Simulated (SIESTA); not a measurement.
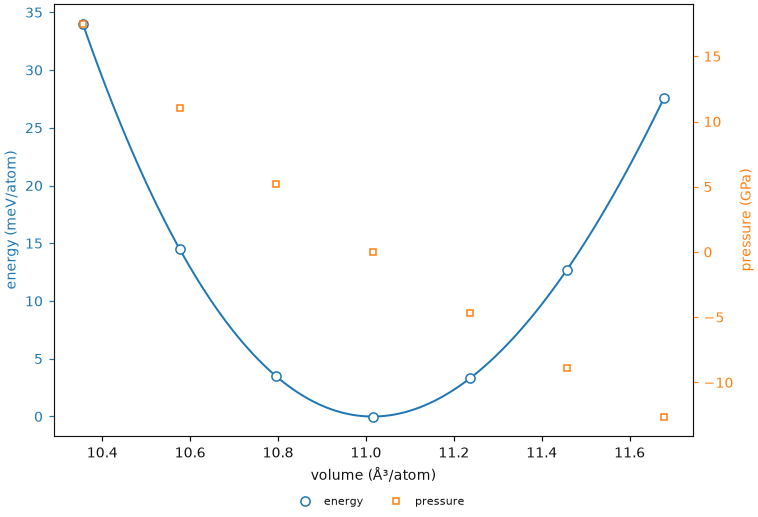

Plotted: energy and pressure against volume for CuWO₄, space group P-1 (No. 2).

Cell as given: a = 4.696 Å, b = 4.874 Å, c = 5.829 Å, α = 88.37°, β = 82.79°, γ = 87.56°; 12 atoms.

Calculation (SIESTA 5.4.2): DFT in numerical atomic orbitals with pseudopotentials, no spin polarisation; energies at scaled volumes of the given cell, shape and fractions fixed, counted from the fit's minimum, third-order Birch-Murnaghan fit. Level: LDA.

```tsv
setting	value
k mesh	4×4×4
occupations	Fermi–Dirac
smearing width	0.05 eV
potentials	PseudoDojo 0.4 standard, converted to PSML, two zetas on semicore shells
program settings	basis DZP, mesh cutoff 800 Ry
```

Tabulate the plotted points.

| volume (Å³/atom) | energy (meV/atom) | pressure (GPa) |
| --- | --- | --- |
| 10.36 | 34.02 | 17.51 |
| 10.58 | 14.52 | 11.00 |
| 10.80 | 3.47 | 5.19 |
| 11.02 | −0.01 | −0.03 |
| 11.24 | 3.32 | −4.70 |
| 11.46 | 12.71 | −8.87 |
| 11.68 | 27.54 | −12.62 |

Limits of the calculation: mulliken charges of long orbitals; short basis over semicore shells; the atomic fractions, and in a volume scan the shape, are frozen while scaling, which makes layered, chain and framework solids too stiff.

The LDA equation of state behind this (12 atoms in its input) took 21 min on one thread of Arm Neoverse V2. The host was shared with other jobs.
